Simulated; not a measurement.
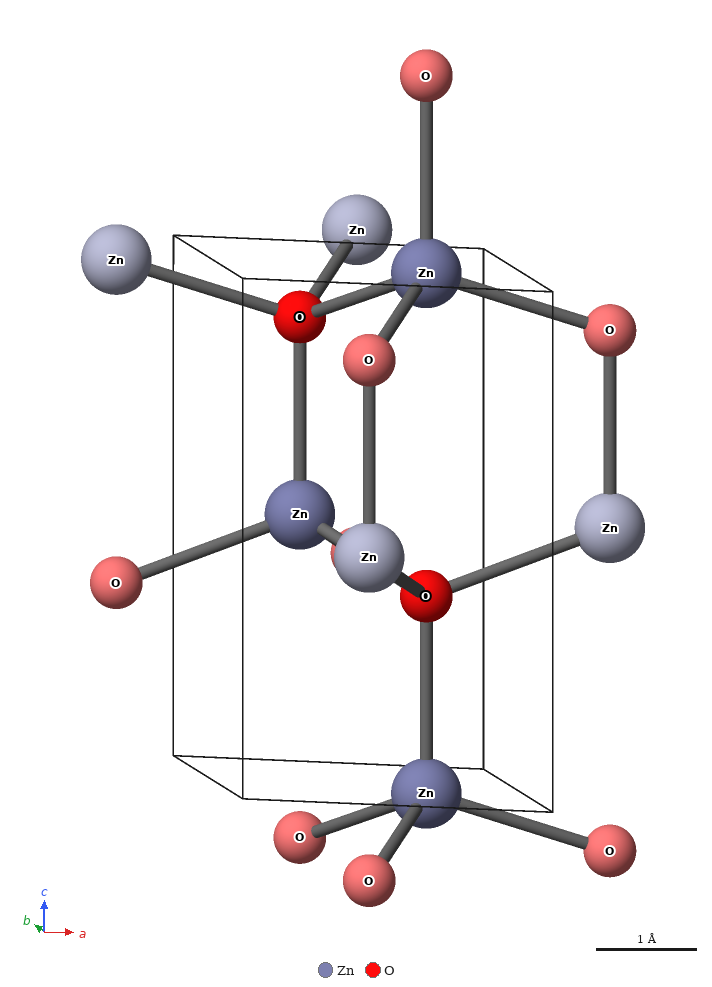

Drawn in the ball-and-stick manner and seen slightly off an axis. The frame is the simulation cell; atoms at its boundary are shown with their periodic copies. The bonded neighbours beyond the faces are included, in fainter colours.

Here is the input:
```yaml
crystal:
  lattice:
    - [3.2794963784, 0.0, 0.0]
    - [-1.6397481892, 2.8401271753, 0.0]
    - [0.0, 0.0, 5.2933196489]
  atoms:
    - { symbol: Zn, position: [0.3333333333, 0.6666666667, 0.4999697863] }
    - { symbol: Zn, position: [0.6666666667, 0.3333333333, -3.02137e-05] }
    - { symbol: O, position: [0.6666666667, 0.3333333333, 0.3790402137] }
    - { symbol: O, position: [0.3333333333, 0.6666666667, 0.8790402137] }
basis:
  ecutwfc: 500
kpoints:
  mp_grid: { grid: [12, 12, 6] }
  band_path:
    path:
      - [[0.0, 0.0, 0.0], [0.5, 0.0, 0.0], [0.33333333, 0.33333333, 0.0], [0.0, 0.0, 0.0], [0.0, 0.0, 0.5], [0.5, 0.0, 0.5], [0.33333333, 0.33333333, 0.5], [0.0, 0.0, 0.5]]
      - [[0.5, 0.0, 0.5], [0.5, 0.0, 0.0]]
      - [[0.33333333, 0.33333333, 0.5], [0.33333333, 0.33333333, 0.0]]
    npoints: 14
hamiltonian:
  xc: r2scan
scf:
  occupations: { method: gaussian, width: 0.02 }
  n_extra_bands: 10
output:
  forces: true
  stress: true
  eigenvalues: true
  populations: true
  dos: { projected: true, de: 0.02, nscf_kmesh: { grid: [18, 18, 9] } }
  bader: true
  write_density: true
  write_potential: true
  elf: true
  volumetric_format: npy
```
Run as:
```sh
dft run input.yaml --threads 1 --pin off --max-ram 2560MiB --backend cpu --events-out ev --progress --plain --runs-dir out
```

Computational set-up: unnamed code, DFT r2SCAN, scalar-relativistic, plane waves, PAW, a kinetic-energy cutoff of 500 eV, a 12×12×6 mesh of k-points, Gaussian smearing of 0.02 eV, no spin polarisation.

What net charge does each kind of atom have (Bader)?

Zn +1.28 e; O -1.28 e.

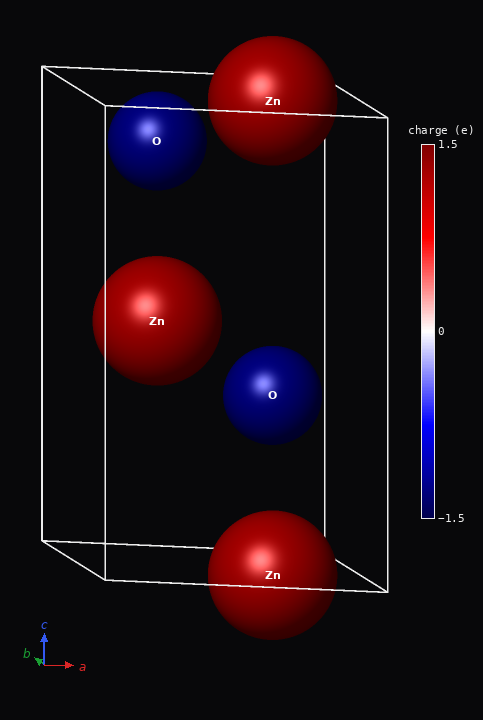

The atoms coloured by those charges.

It goes back to a measured structure from the Crystallography Open Database. Earlier steps of the study may have refined or changed the cell and positions. It was the input of a calculation with the program.

At this level of theory the cell isn't at rest (stretched, at -6 GPa), so its distances can differ from those at equilibrium, the more so the softer the solid.

Time and hardware: a run of the r2SCAN single point behind this (4 atoms in its input) took 2 min on one thread of Arm Neoverse V1, with a peak memory of 0.5 GiB. The host was shared with other jobs. The program was a development build.
